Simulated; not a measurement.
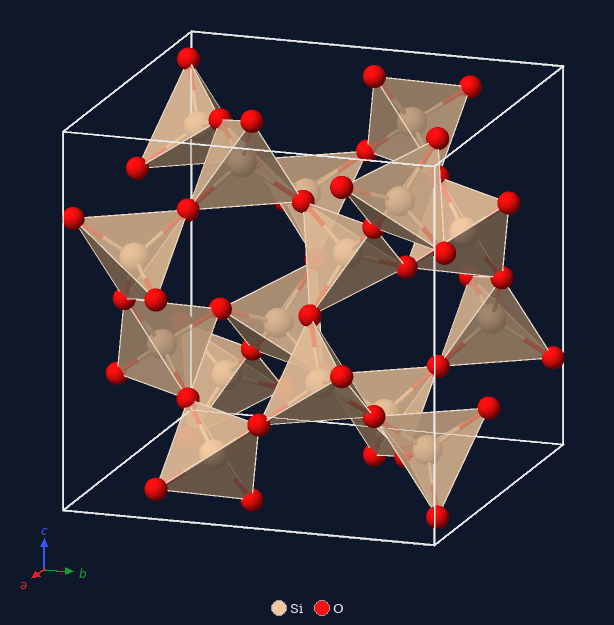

Drawn in the polyhedral manner and seen slightly off an axis. The frame is the conventional unit cell; atoms at its boundary are shown with their periodic copies.

SiO2, space group Ia-3 (No. 206), a = 8.55 Å, b = 8.55 Å, c = 8.55 Å, α = 90.00°, β = 90.00°, γ = 90.00°.

Calculation details: DFT LDA, scalar-relativistic, plane waves, PAW; an energy cutoff of 420 eV, k-points about 0.26 Å⁻¹ apart, Gaussian smearing of 0.02 eV, no spin polarisation.

> Classify it as metallic or gapped, with the value.

An insulator at this level, with a gap of 5.52 eV on the k-mesh (the true edges may lie between mesh points, so the gap can be somewhat smaller).

Its origin is a structure listed in the Materials Project. The cell was then strained or its atoms displaced on purpose. The atoms were relaxed in a fixed cell with DFT LDA, scalar-relativistic, plane waves, PAW.

Run time: the LDA relaxation behind this (24 atoms in its input) took 37 s (wall time) on 4 threads of Intel Xeon at 2.5 GHz (Skylake/Cascade Lake), with a peak memory of 0.97 GiB. The host was shared, so the time is rough. The program was a development build.
